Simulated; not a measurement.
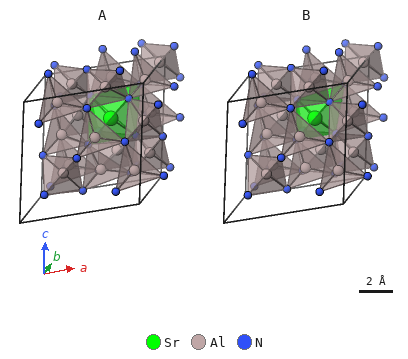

Two geometries of a defect cell of composition SrAl17N18, drawn at one scale. One is the start of a relaxation, the other its converged end. Style: polyhedral. Shown: the cell of the calculation (origin shifted), slightly off an axis.

Computed with DFT PBE, scalar-relativistic, plane waves, PAW. Set-up: plane-wave cutoff 420 eV; k-point mesh 2 × 2 × 2; occupations gaussian; smearing width 0.02 eV; mesh shifted by (0.5, 0.5, 0.5); collinear spin; atoms relaxed in a fixed cell; force threshold 0.03 eV/Å; at most 40 steps.

Which geometry has the lower energy?

Answer. Structure A is the relaxed one. The atom that moves furthest is an N atom (0.45 Å along [−1 −1 −1]). By element the largest moves are N 0.45 Å, Al 0.10 Å, Sr 0.02 Å. The cell doesn't change. Some distances before and after: N–Sr 1.915 → 2.349 Å, N–Sr 1.902 → 2.285 Å, Al–Sr 3.092 → 3.190 Å, Al–N 1.902 → 1.839 Å. Bond angles that change, for instance: Sr–N–Al 108.2° → 97.4°, Sr–N–Al 110.7° → 99.9°, N–Al–N 110.7° → 99.9°. After 7 geometry steps the energy has fallen by 6.303 eV per cell of the calculation. The largest force component goes from 9.3 to 0.0099 eV/Å. Cost: 54 s on 8 threads of Arm Neoverse V1, on a shared host, peak memory 1.1 GiB.

Limits of the set-up: the k-point mesh may be coarse for a cell with partly filled bands; the periodic images lie only 7.4 Å apart, so the values are limited by the cell's size.
